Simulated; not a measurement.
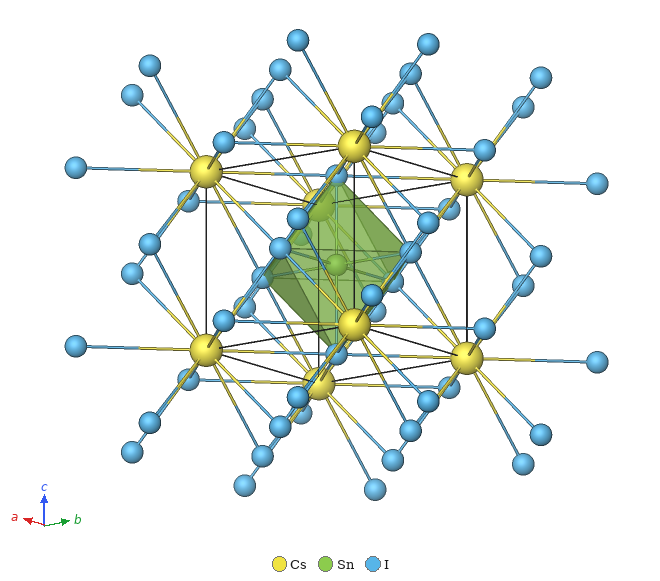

Crystal structure, polyhedral style, seen from a general direction. The lines enclose the unit cell; boundary atoms appear with their images. Some atoms of the next cells are drawn as well.

CsSnI3, a = 6.21 Å, b = 6.21 Å, c = 6.11 Å, α = 90.00°, β = 90.00°, γ = 90.00°.

Setup: unnamed code, DFT PBEsol, scalar-relativistic, plane waves, PAW; a basis cut at 420 eV, k-point mesh 6×6×6, Gaussian smearing of 0.03 eV, no spin polarisation.

What is the band gap, if any?

Answer. A semiconductor at this level, with a gap of 0.16 eV on the k-mesh (the true edges may lie between mesh points, so the gap can be somewhat smaller).

State the hydrostatic pressure.

Answer. The computed pressure is -0.3 GPa (stretched: it would shrink).

Source of the structure: a measured structure from the Crystallography Open Database. The cell was then strained or its atoms displaced on purpose. It was run through an electronic-structure code as a DFT input.

The PBEsol single point behind this (5 atoms in its input) took 36 s of wall time on one thread of Arm Neoverse V1, with a peak memory of 0.62 GiB. The host was shared, so the time is rough. The program was a development build.
